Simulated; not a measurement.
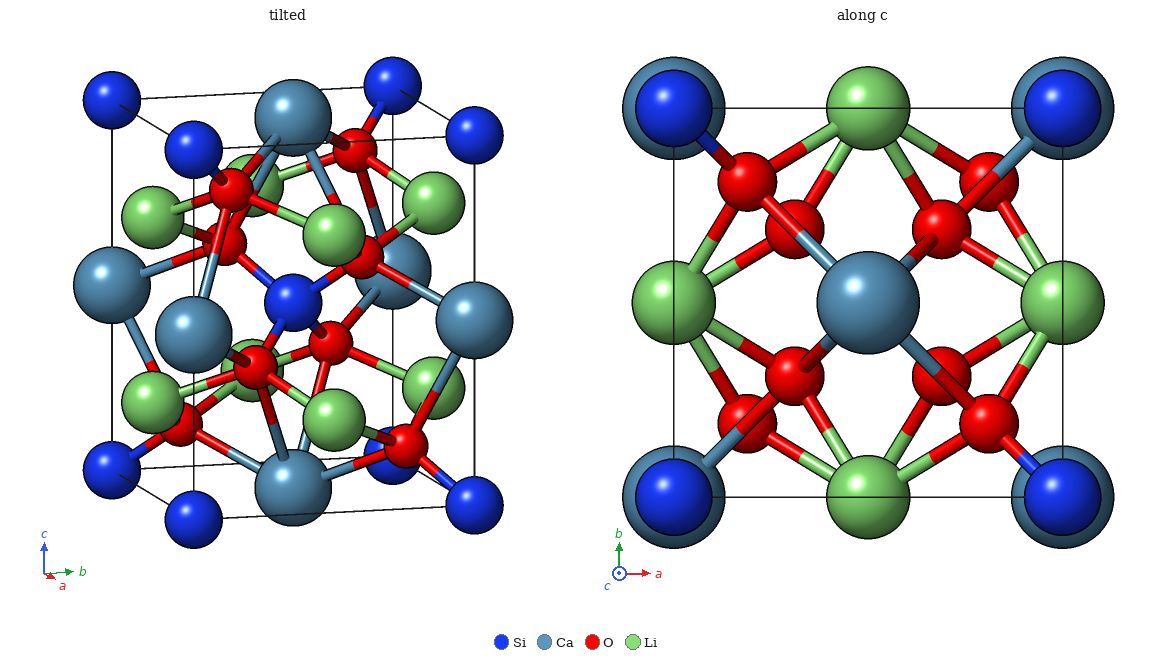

Shown here is a ball-and-stick view of the crystal, taken slightly off an axis and along the c axis. Thin lines show the conventional unit cell, with boundary atoms drawn in all their periodic places. Cell: a = 5.08 Å, b = 5.08 Å, c = 6.53 Å, α = 90.00°, β = 90.00°, γ = 90.00°.

Where the cell comes from: a structure as deposited in the Crystallography Open Database, scaled to 102.2 % of the listed volume. No relaxation was applied. It was the input of a calculation with the program.

Question: Characterise what is shown.

Answer: The solid is Li$_{2}$CaSiO$_{4}$. Symmetry: I-42m (No. 121), body-centred tetragonal lattice. Atoms per cell: 16 (4 Li, 2 Ca, 2 Si, 8 O). Each Si is bonded to four O in a tetrahedral arrangement at about 1.6 Å. Around each Ca lie eight O at about 2.4 to 2.7 Å. About every O there are two Ca, two Li and one Si (about 2.4 to 2.7 Å to Ca, 2.0 Å to Li, 1.6 Å to Si). Each Li has four O at about 2.0 Å. With all bonds counted the structure is a three-dimensional framework. Leaving out the bonds to Ca and Li, what remains is separate SiO4 groups.

The numbers come from DFT, PAW plane waves, r2SCAN, using plane-wave cutoff 500 eV, k-points about 0.26 Å⁻¹ apart, Gaussian smearing of 0.048 eV, no spin polarisation.

Question: Predict the gap.

Answer: An insulator at this level, with a gap of 5.99 eV on the k-mesh.

Question: What are the atomic charges by Bader's partition?

Answer: Li +0.89 e; Ca +1.62 e; Si +3.29 e; O -1.67 e.

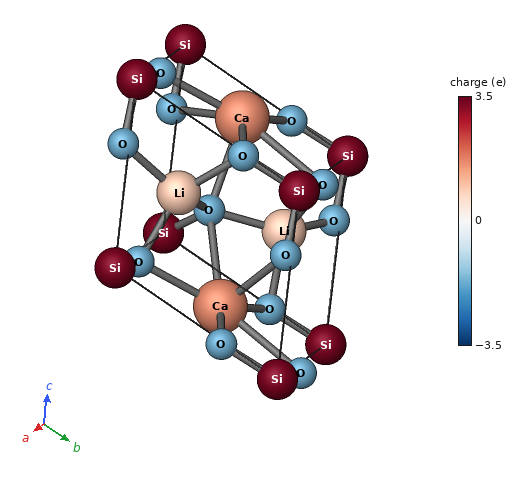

The atoms coloured by those charges. The run's cell of 8 atoms is drawn, so axes and origin can differ from the first picture.

Question: Has the structure come to rest?

Answer: No. The largest force is 0.03 eV/Å. The pressure is -3.3 GPa, so the cell would contract.

The run behind this (8 atoms in its input) needed 2 min on one thread (processor not recorded). The program was a development build.
